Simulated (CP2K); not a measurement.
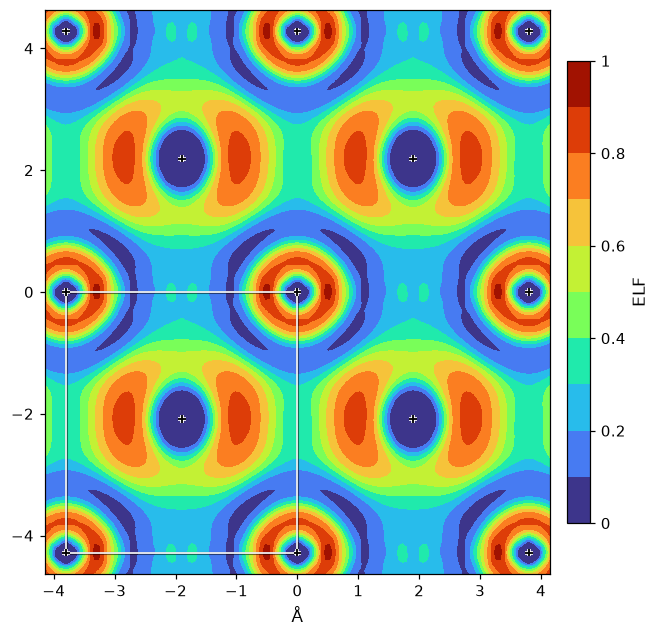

The ELF on a plane through atoms (crosses mark nuclei in the plane).

Theory: CP2K 2026.2, Kohn-Sham DFT of a periodic cell, PBEsol, GTH-PBE with UZH-TZVP basis.

Candidates:
A. TaN, a = 3.13 Å, b = 3.13 Å, c = 3.13 Å, α = 60.00°, β = 60.00°, γ = 60.00°. Space group P1; a structure from a database of computed crystals, not necessarily the ambient phase; changed on purpose from its base cell (atoms moved at random by about 0.05 A); not relaxed (largest force 0.8 eV/Å); computed pressure about −11 GPa in this cell.
B. PtS₂, a = 3.54 Å, b = 3.54 Å, c = 5.04 Å, α = 90.00°, β = 90.00°, γ = 120.00°. Space group P-3m1; not relaxed (largest force 1.2 eV/Å); computed pressure about 8 GPa in this cell.
C. TiSi, a = 3.80 Å, b = 3.61 Å, c = 4.28 Å, α = 90.00°, β = 90.00°, γ = 90.00°. Space group Amm2; a structure from a database of computed crystals, not necessarily the ambient phase; computed pressure about −4 GPa in this cell.

Which system is this?

Answer. Candidate C: TiSi on the (010) plane of the conventional cell, which holds Ti and Si. Ti–Si (2.82 Å): the ELF peaks at about 0.70 in the valence shell of Si, 1.0 Å from its nucleus, and is about 0.35 at the midpoint. Ti–Si (2.90 Å): the ELF peaks at about 0.70 in the valence shell of Si, 0.9 Å from its nucleus, and is about 0.35 at the midpoint.

Time and hardware: 3 timed runs behind this (PBEsol single point; inputs of 2 to 3 atoms) took 34 s to 2.3 min of wall time each, on one thread of Arm Neoverse V2. Launch command of the longest: `OMP_NUM_THREADS=1 cp2k.psmp -i tan_scf.inp -o tan_scf.out`. The hosts were shared with other jobs.
